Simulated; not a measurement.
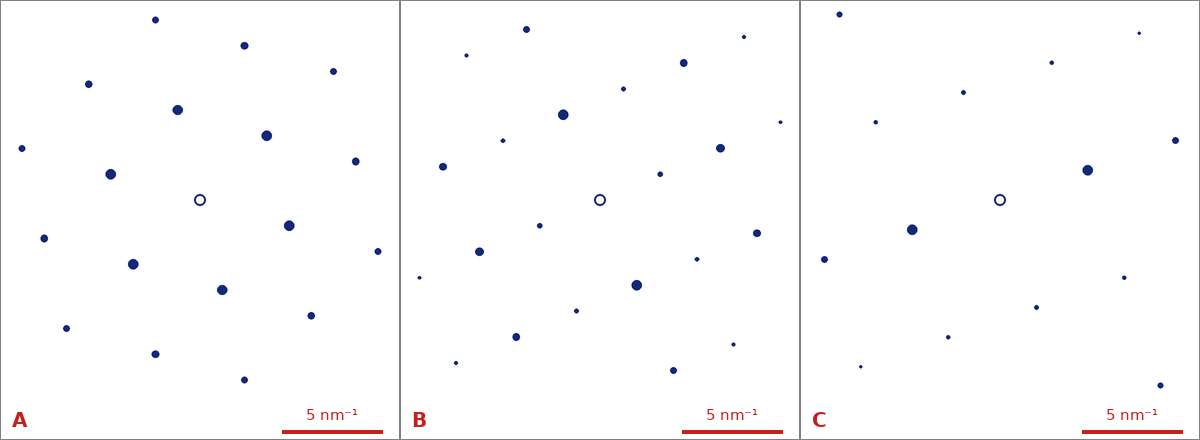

Kinematic zone-axis patterns, calculated for 120 keV electrons with B = 0.5 Å².

All three come from MnRh, space group Pm-3m (No. 221), a = 3.051 Å. Structure: the input geometry of an electronic-structure calculation (not necessarily at equilibrium).

Assign the zone axes [110], [111], [211] to A, B and C.

Answer. A is [111]: hexagonal net of -1 1 0 at d = 2.16 Å and -1 0 1 at d = 2.16 Å, at 60.0°. B is [110]: rectangular net of 0 0 1 at d = 3.05 Å and 1 -1 0 at d = 2.16 Å, at 90.0°. C is [211]: rectangular net of 0 -1 1 at d = 2.16 Å and -1 1 1 at d = 1.76 Å, at 90.0°.

The calculation behind this needed 2.9 s of wall time on 2 threads of Intel Xeon Platinum 8488C (Sapphire Rapids). Shared host; development build.
